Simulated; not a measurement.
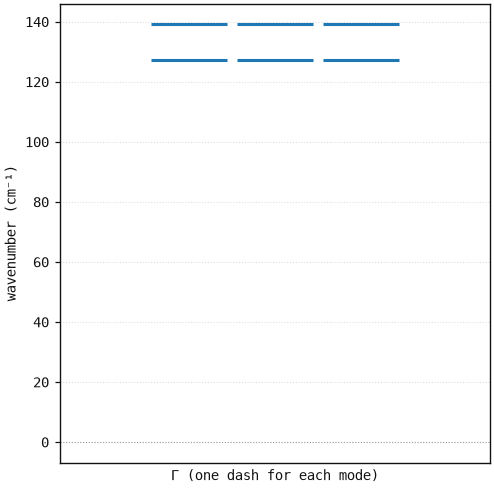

Plotted: zone-centre optical phonon frequencies (the three acoustic modes are left out).

How it was computed, with an electronic-structure code: harmonic phonon frequencies at the zone centre with atoms at rest in the given cell, without the long-range term of polar modes, the three translations left out, imaginary frequencies are negative; plane waves with PAW datasets, Γ-centred k mesh. Level: LDA, no spin polarisation.

For which of these solids was it computed?
A. Sn₂Pt, Fm-3m (No. 225), 22.4 Å³/atom
B. TiAl₂, Cmmm (No. 65), 15.1 Å³/atom
C. TiZn₃, Pm-3m (No. 221), 14.1 Å³/atom

Answer. A, Sn₂Pt: modes from 127.2 to 139.1 cm⁻¹. The others give: TiAl₂, modes from 223.2 to 362.1 cm⁻¹; TiZn₃, modes from 142.0 to 263.9 cm⁻¹.

For Sn₂Pt, limits of the calculation: metal sensitive to the k mesh.

For TiAl₂, limits of the calculation: bands taken in; metal sensitive to the k mesh.

For TiZn₃, limits of the calculation: metal sensitive to the k mesh.

Time and hardware: 3 timed runs behind this (LDA phonon) took 76 s to 5.6 min of wall time each, on 1 to 2 threads of various Arm Neoverse and Intel Xeon processors. The hosts were shared, so the times are rough. The program was a development build.
